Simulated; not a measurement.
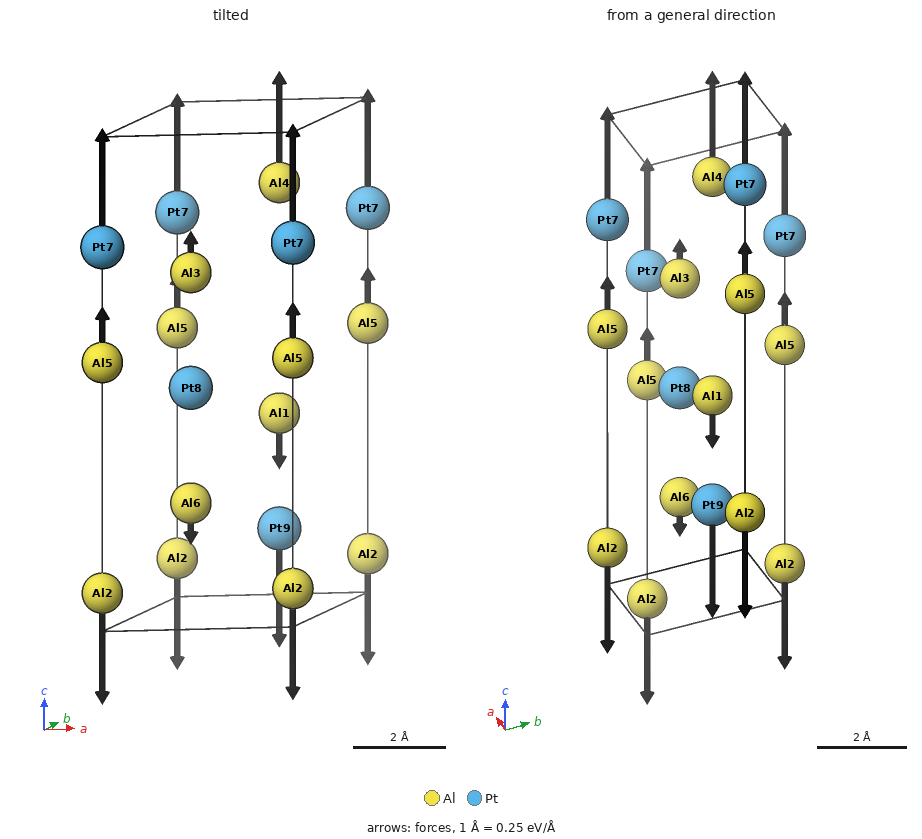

Spheres-only representation of a periodic structure, projected slightly off an axis and from a general direction. Thin lines show the simulation cell, with boundary atoms drawn in all their periodic places. The arrows are the computed forces on the atoms.

System: Al₂Pt. The calculation used DFT PBE, scalar-relativistic, plane waves, PAW, with 420 eV cutoff, the zone sampled with 13×13×5 points, Gaussian smearing of 0.15 eV, no spin polarisation.

Is this an equilibrium geometry?

No. The atoms still feel forces of up to about 0.55 eV/Å, far above a usual threshold of 0.01 to 0.03 eV/Å.

It goes back to a structure as deposited in the Crystallography Open Database. The crystal was then opened or pressed together across a cut. The program was used for an electronic-structure calculation on it.

The PBE single point behind this (9 atoms in its input) took 21 s on 2 threads of Arm Neoverse V1, with a peak memory of 0.73 GiB. The host was shared, so the time is rough. The program was a development build.
